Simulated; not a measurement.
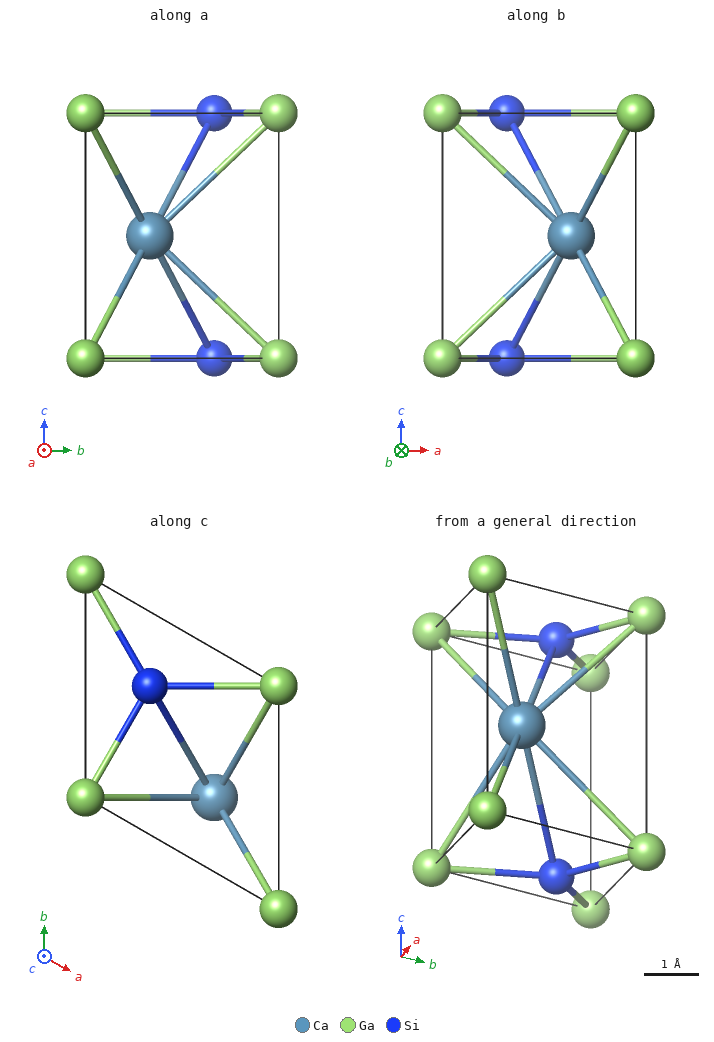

The image is a ball-and-stick drawing of a crystal, viewed along the a axis, along the b axis, along the c axis and from a general direction. The conventional unit cell is outlined; an atom on or near a face, edge or corner is repeated at each equivalent position.

Connected in the drawing: Ca–Ga up to 3.80 Å, Ca–Si up to 3.73 Å, Ga–Si up to 3.02 Å (cut-off distances).

### Work out the formula from the picture.

CaGaSi. The cell holds 1 Ca, 1 Ga, 1 Si, counting shared atoms by their share.

### Lattice type?

Primitive hexagonal.

### Which of the 230 space groups is it?

P-6m2 (No. 187), with Ca on 1f, Ga on 1a and Si on 1c.

### What is the topology of the bonding, in broad terms?

With all bonds counted the structure is a three-dimensional framework. Leaving out the bonds to Ca, what remains is GaSi layers parallel to (001).

The model was built from a structure listed in the Materials Project. The cell was then strained or its atoms displaced on purpose. An electronic-structure calculation with the program was run on it.

The PBE single point behind this (3 atoms in its input) took 16 s of wall time on one thread (processor not recorded). The program was a development build.
